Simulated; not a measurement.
## From TiO$_{2}$ to ZrTiO$_{4}$

System: TiO$_{2}$ (P4₂/mnm, 12 atoms in the cell).
Method of run A: DFT PBE, scalar-relativistic, plane waves, PAW, no spin polarisation.
System of run B: ZrTiO$_{4}$ (Cmmm, 12 atoms in the cell).

On run A: The structure derives from a Materials Project entry. On run B: The structure derives from a Materials Project entry. It belongs to a series of runs on one base structure; here: band edges sought over the zone. Text and figures count atoms from 1; the logs count them from 0 in places.

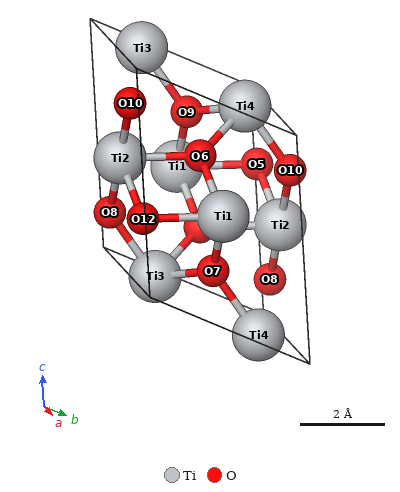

Figure 1. The input geometry (ball-and-stick view of the cell of the calculation, seen slightly off an axis; atoms are numbered from 1 in the order of the input). An atom can appear more than once, as a periodic image. Near neighbours in the periodic cell (some may lie outside the picture): Ti has 6 O at 1.96 to 2.00 Å; O has 3 Ti at 1.96 to 2.00 Å.

### Input file, run A
```yaml
crystal:
  lattice:
    - [-4.6433174299, 0.0, 2.963868316]
    - [4.6433174299, 0.0, 2.963868316]
    - [0.0, 4.6433174299, -2.963868316]
  atoms:
    - { symbol: Ti, position: [0.0, 0.5, 0.5] }
    - { symbol: Ti, position: [0.5, 0.0, 0.5] }
    - { symbol: Ti, position: [0.25, 0.25, 0.0] }
    - { symbol: Ti, position: [0.75, 0.75, 0.0] }
    - { symbol: O, position: [0.25, 0.9448714791, 0.6948714791] }
    - { symbol: O, position: [0.75, 0.4448714791, 0.6948714791] }
    - { symbol: O, position: [0.6948714791, 0.5, 0.1948714791] }
    - { symbol: O, position: [0.1948714791, 0.0, 0.1948714791] }
    - { symbol: O, position: [0.3051285209, 0.5, 0.8051285209] }
    - { symbol: O, position: [0.8051285209, 0.0, 0.8051285209] }
    - { symbol: O, position: [0.25, 0.5551285209, 0.3051285209] }
    - { symbol: O, position: [0.75, 0.0551285209, 0.3051285209] }
basis:
  ecutwfc: 420
kpoints:
  mp_grid: { grid: [6, 6, 6] }
  band_path: { path: [VBM, CBM], npoints: 2 }
hamiltonian:
  xc: pbe
scf:
  occupations: { method: gaussian, width: 0.02 }
output:
  forces: true
  stress: true
  eigenvalues: true
checkpoint:
  read: start.run
  write: ck
  compress: false
  write_wavefunctions: false
  write_every: 100000
```

Launched with:
```bash
dft run input.yaml --threads 2 --pin off --max-ram 5120MiB --backend cpu --events-out ev --progress --plain --runs-dir out
```

Hardware: 2 threads of Intel Xeon @ 2.70GHz, 189 GiB of memory available, shared host.

### Output, shortened to warnings, some set-up lines, iterations and results (run A)
```
Basis set: ecut = 420 eV, 2497 PW (Γ), exchange–correlation on 80×80×80 points (8 copies of the dense FFT grid, shifted against one another)
Symmetry: 32 space group operations
k-points: 30 of 216
Initial density: read from a saved state, or passed on in memory by an earlier SCF of this step, an earlier step, the calling program or the single point that the run made first
[...]
SCF iter   1: F=—  HF=-14554.610405 eV  |F-HF|=—  |Δ(HF+E_count)|=         —  Δρ=9.04e-7  dr2=9.51e-10  ethr=1.42e-8  ⟨swp⟩=3.7  Hψ=12116  notcnv=0
SCF iter   2: F=-14554.610405 eV  HF=-14554.610405 eV  |F-HF|=2.58e-10  |Δ(HF+E_count)|=   5.78e-9  Δρ=7.06e-7  dr2=4.00e-10  ethr=1.00e-12  ⟨swp⟩=6.1  Hψ=5914  notcnv=0
SCF 1 converged in 2 iterations: F = -14554.610405 eV  dr2 = 4.00e-10
NSCF: frozen V_eff on 30 k-points
NSCF: frozen V_eff on 30 k-points
NSCF: frozen V_eff on 30 k-points
NSCF: frozen V_eff on 30 k-points
NSCF: frozen V_eff on 18 k-points
NSCF: frozen V_eff on 10 k-points
NSCF: frozen V_eff on 3 k-points
NSCF: frozen V_eff on 3 k-points
NSCF: frozen V_eff on 3 k-points
NSCF: frozen V_eff on 3 k-points
SCF converged after 2 iterations
Free energy (F): -14554.610405 eV
Harris-Foulkes:  -14554.610405 eV  (|F-HF|=2.58e-10)
Internal energy: -14554.610405 eV  (E = F + TS)
E sigma→0 (E₀):  -14554.610405 eV
Fermi energy:    9.691062 eV
--- Per-component energies (eV) ---
  E_band       = -813.744872
  E_kinetic    = 2488.076223
  E_local      = -6260.872019  (includes V_loc(G=0)·N_el)
  E_nonlocal   = 392.521811
  E_hartree    = 2381.407035
  E_xc         = -984.200756
  E_vxc        = -1246.345465  (∫ρ·V_xc dr)
  E_paw        = -5442.906636  (= ΣΔE_a)
  E_vpaw       = -949.959845  (= ΣTr[D̂ρ^β])
  E_aug_tail   = 0.020485  (compensation charges beyond the density's cutoff)
  E_ewald      = -7128.656550
  E_smearing   = -0.000000  (= −TS)
  E_closure    = 0.000000  (closes the sum)
  Σ components = -14554.610405   (vs F -14554.610405, Δ=0.00e0)
--- Forces (eV/Å), atoms counted from 1 ---
  atom   1  Ti    -0.00000000     0.00000000    -0.00000000
  atom   2  Ti    -0.00000000     0.00000000    -0.00000000
  atom   3  Ti    -0.00000000    -0.00000000     0.00000000
  atom   4  Ti    -0.00000000    -0.00000000     0.00000000
  atom   5  O     -0.00000610    -0.00000610     0.00000000
  atom   6  O     -0.00000610    -0.00000610     0.00000000
  atom   7  O      0.00000610    -0.00000610     0.00000000
  atom   8  O      0.00000610    -0.00000610     0.00000000
  atom   9  O     -0.00000610     0.00000610     0.00000000
  atom  10  O     -0.00000610     0.00000610    -0.00000000
  atom  11  O      0.00000610     0.00000610     0.00000000
  atom  12  O      0.00000610     0.00000610    -0.00000000
  max |Σ_I F_I| component: 9.54e-18 eV/Å
--- Stress (GPa, compression-positive) ---
        0.012685       0.000000       0.000000
        0.000000       0.012685      -0.000000
       -0.000000       0.000000       0.000518
  P = ⅓ Tr σ = 0.0086 GPa (0.086 kbar)
```

For run B the input was changed thus:
```diff
-    - [-4.6433174299, 0.0, 2.963868316]
-    - [4.6433174299, 0.0, 2.963868316]
-    - [0.0, 4.6433174299, -2.963868316]
+    - [-4.766773135, -0.0257260126, 3.1294745506]
+    - [4.766773135, 0.0257260126, 3.1294745506]
+    - [0.0257260126, 4.766773135, -3.1294745506]
-    - { symbol: Ti, position: [0.25, 0.25, 0.0] }
-    - { symbol: Ti, position: [0.75, 0.75, 0.0] }
-    - { symbol: O, position: [0.25, 0.9448714791, 0.6948714791] }
-    - { symbol: O, position: [0.75, 0.4448714791, 0.6948714791] }
-    - { symbol: O, position: [0.6948714791, 0.5, 0.1948714791] }
-    - { symbol: O, position: [0.1948714791, 0.0, 0.1948714791] }
-    - { symbol: O, position: [0.3051285209, 0.5, 0.8051285209] }
-    - { symbol: O, position: [0.8051285209, 0.0, 0.8051285209] }
-    - { symbol: O, position: [0.25, 0.5551285209, 0.3051285209] }
-    - { symbol: O, position: [0.75, 0.0551285209, 0.3051285209] }
+    - { symbol: Zr, position: [0.25, 0.25, 0.0] }
+    - { symbol: Zr, position: [0.75, 0.75, 0.0] }
+    - { symbol: O, position: [0.25, 0.9359380255, 0.6859380255] }
+    - { symbol: O, position: [0.75, 0.4359380255, 0.6859380255] }
+    - { symbol: O, position: [0.7053979359, 0.5, 0.2053979359] }
+    - { symbol: O, position: [0.2053979359, 0.0, 0.2053979359] }
+    - { symbol: O, position: [0.2946020641, 0.5, 0.7946020641] }
+    - { symbol: O, position: [0.7946020641, 0.0, 0.7946020641] }
+    - { symbol: O, position: [0.25, 0.5640619745, 0.3140619745] }
+    - { symbol: O, position: [0.75, 0.0640619745, 0.3140619745] }
```

Predict how the results change.

The total energies belong to different systems, so their difference says nothing on which is more stable or more accurate. The gap on the mesh goes from 1.86 to 2.09 eV. The volume per atom goes from 10.65 to 11.85 Å³. The irreducible k-points go from 30 to 46. The plane waves at Γ go from 2497 to 2819. On the same kind of shared host run B took about 1.8 times as long.

### Output, shortened to warnings, some set-up lines, iterations and results (run B)
```
Basis set: ecut = 420 eV, 2819 PW (Γ), exchange–correlation on 80×80×80 points (8 copies of the dense FFT grid, shifted against one another)
Symmetry: 16 space group operations
k-points: 46 of 216
Initial density: read from a saved state, or passed on in memory by an earlier SCF of this step, an earlier step, the calling program or the single point that the run made first
[...]
SCF iter   1: F=—  HF=-17924.656506 eV  |F-HF|=—  |Δ(HF+E_count)|=         —  Δρ=7.89e-7  dr2=6.29e-10  ethr=1.33e-8  ⟨swp⟩=3.8  Hψ=18735  notcnv=0
SCF iter   2: F=-17924.656506 eV  HF=-17924.656506 eV  |F-HF|=1.38e-10  |Δ(HF+E_count)|=   3.93e-9  Δρ=4.73e-7  dr2=2.76e-10  ethr=1.00e-12  ⟨swp⟩=6.5  Hψ=9583  notcnv=0
SCF 1 converged in 2 iterations: F = -17924.656506 eV  dr2 = 2.76e-10
NSCF: frozen V_eff on 46 k-points
NSCF: frozen V_eff on 46 k-points
NSCF: frozen V_eff on 46 k-points
NSCF: frozen V_eff on 46 k-points
NSCF: frozen V_eff on 18 k-points
NSCF: frozen V_eff on 13 k-points
NSCF: frozen V_eff on 8 k-points
NSCF: frozen V_eff on 8 k-points
NSCF: frozen V_eff on 4 k-points
NSCF: frozen V_eff on 3 k-points
SCF converged after 2 iterations
Free energy (F): -17924.656506 eV
Harris-Foulkes:  -17924.656506 eV  (|F-HF|=1.38e-10)
Internal energy: -17924.656506 eV  (E = F + TS)
E sigma→0 (E₀):  -17924.656506 eV
Fermi energy:    9.902075 eV
--- Per-component energies (eV) ---
  E_band       = -668.055389
  E_kinetic    = 2613.785679
  E_local      = -5972.582244  (includes V_loc(G=0)·N_el)
  E_nonlocal   = 538.352193
  E_hartree    = 2155.915468
  E_xc         = -1113.839882
  E_vxc        = -1385.632401  (∫ρ·V_xc dr)
  E_paw        = -9258.401104  (= ΣΔE_a)
  E_vpaw       = -773.830387  (= ΣTr[D̂ρ^β])
  E_aug_tail   = 0.020130  (compensation charges beyond the density's cutoff)
  E_ewald      = -6887.906745
  E_smearing   = -0.000000  (= −TS)
  E_closure    = -0.000000  (closes the sum)
  Σ components = -17924.656506   (vs F -17924.656506, Δ=0.00e0)
--- Forces (eV/Å), atoms counted from 1 ---
  atom   1  Ti     0.00000000     0.00000000     0.00000000
  atom   2  Ti     0.00000000     0.00000000    -0.00000000
  atom   3  Zr     0.00000000     0.00000000     0.00000000
  atom   4  Zr     0.00000000     0.00000000     0.00000000
  atom   5  O     -0.01303312    -0.01303312     0.00000000
  atom   6  O     -0.01303312    -0.01303312     0.00000000
  atom   7  O      0.00848727    -0.00848727    -0.00000000
  atom   8  O      0.00848727    -0.00848727    -0.00000000
  atom   9  O     -0.00848727     0.00848727    -0.00000000
  atom  10  O     -0.00848727     0.00848727     0.00000000
  atom  11  O      0.01303312     0.01303312    -0.00000000
  atom  12  O      0.01303312     0.01303312    -0.00000000
  max |Σ_I F_I| component: 1.04e-17 eV/Å
--- Stress (GPa, compression-positive) ---
       -0.075316      -0.035053      -0.000000
       -0.035053      -0.075316       0.000000
       -0.000000       0.000000      -0.026312
  P = ⅓ Tr σ = -0.0590 GPa (-0.590 kbar)
```

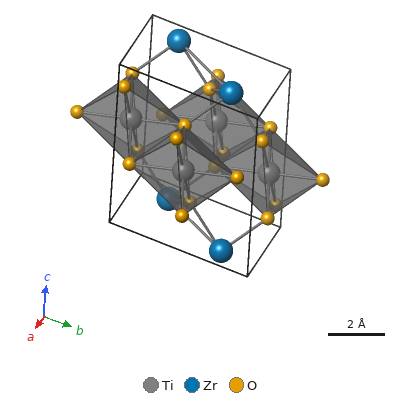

Figure 2. The input structure of run B (polyhedral view of the cell of the calculation, seen slightly off an axis; polyhedra are completed across the faces of the cell). An atom can appear more than once, as a periodic image.

### The two runs side by side

| quantity | run A | run B |
| --- | --- | --- |
| outcome | converged | converged |
| free energy per atom (eV) | −1212.8842 | −1493.7214 |
| gap on the mesh (eV) | 1.86 | 2.09 |
| pressure (GPa) | 0.01 | −0.06 |
| volume per atom (Å³) | 10.65 | 11.85 |
| largest force (eV/Å) | 0.000 | 0.018 |
| irreducible k-points | 30 | 46 |
| plane waves at Γ | 2497 | 2819 |
| wall time (shared host) | 29 s | 52 s |
